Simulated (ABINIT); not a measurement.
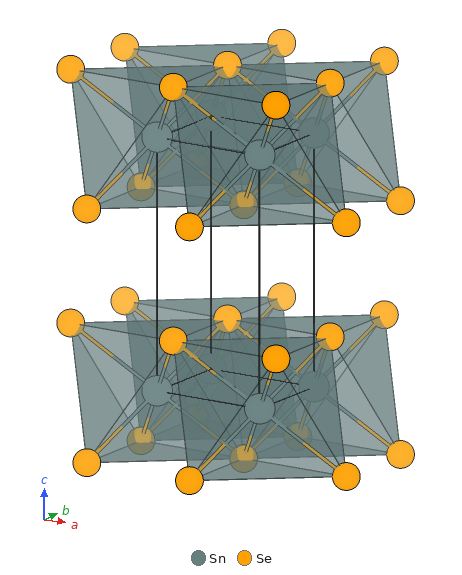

SnSe₂, cadmium iodide (CdI₂, 1T) type, space group P-3m1 (No. 164), a = 3.811 Å, b = 3.811 Å, c = 6.136 Å, α = 90.00°, β = 90.00°, γ = 120.00°. An orthographic polyhedral view of the structure, slightly off an axis. The wireframe shows the conventional unit cell. A few atoms beyond the faces are included. This one geometry was run with nine functionals. The cell is a structure as deposited in the Crystallography Open Database.

Alike in all runs: ABINIT 10.8.3 (patched build); potentials JTH PAW PBE v2.0; cutoff 707 eV; k mesh 8 × 8 × 5 on the run's cell of 3 atoms; occupations fermi-dirac, width 0.05 eV; no spin polarisation; no spin-orbit coupling.

| level | pressure (GPa) | gap (eV) |
| --- | --- | --- |
| LDA | 0.7 | 0.67 |
| revPBE | 6.7 | 0.87 |
| PBE | 5.4 | 0.81 |
| AM05 | 2.6 | 0.78 |
| PW91 | 5.3 | 0.79 |
| r2SCAN | 3.4 | 1.10 |
| WC | 2.5 | 0.73 |
| BLYP | ? | ? |
| SCAN | 3.1 | 1.04 |

### Fill in the row of BLYP.

Pressure 9.5 GPa; gap 0.80 eV. That is the highest pressure of all.

Gaps are the least found on the k-mesh or band path.

Notes on single rows: r2SCAN and SCAN: totals of a meta-GGA on PAW files have another zero than those of a GGA.

Caveat: rows whose functional differs from that of their potentials carry a shift in pressure and volume, which can reorder them; GGAs such as PBE, without a dispersion term, bind van der Waals layers too weakly, while LDA tends to overbind them; semilocal functionals give gaps below the measured ones.

Timing: 9 timed runs behind this (inputs of 3 atoms) took 2.8 to 9.1 min of wall time each (median 2.9 min), on one thread of Arm Neoverse V1. Of these: PBE band structure, 2.8 min; PW91 band structure, 2.9 min; revPBE band structure, 2.9 min; BLYP band structure, 2.9 min; AM05 band structure, 3.1 min; r2SCAN band structure, 9.1 min. Launch command: `abinit run.abi > log 2>&1`. The times give a sense of scale, and aren't a controlled comparison. The hosts were shared with other jobs, which can slow a run.
